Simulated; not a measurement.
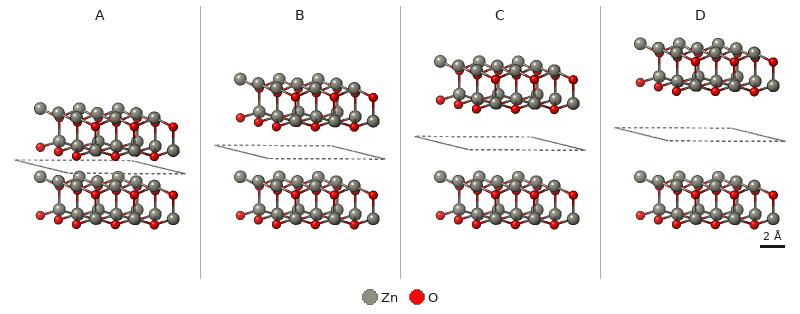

Frames of a one-coordinate scan of solid ZnO (P6_3mc). A ball-and-stick model of the layers on both sides of the dashed plane, seen from the side, nearly along that plane.

The calculation used DFT PBE, scalar-relativistic, plane waves, PAW. Set-up: plane-wave cutoff 420 eV; k-point mesh 9 × 9 × 3; occupations gaussian; smearing width 0.05 eV; no spin polarisation. Energies (free energies at the smearing named) are counted from the relaxed crystal.

Which coordinate changes from frame to frame?

Answer. The crystal is pulled apart rigidly along the normal of the (0 0 1) plane of the conventional cell, at a cut between a plane of Zn below and one of O above, 2.01 Å apart. In the frames the opening is 0.50 Å (A), 3.00 Å (B), 4.50 Å (C), 6.00 Å (D). One cut stands in each cell, which starts 10.6 Å high; nothing is relaxed, and the dashed outline marks the cut. Their energies are 0.872 J/m², 3.243 J/m², 3.397 J/m², 3.464 J/m².

Run times: 12 of the runs behind this (PBE single point; inputs of 8 atoms) took 6.2 to 16 s of wall time each (median 9.5 s), on 2 threads of Arm Neoverse V2. The hosts were shared with other jobs. The program was a development build.
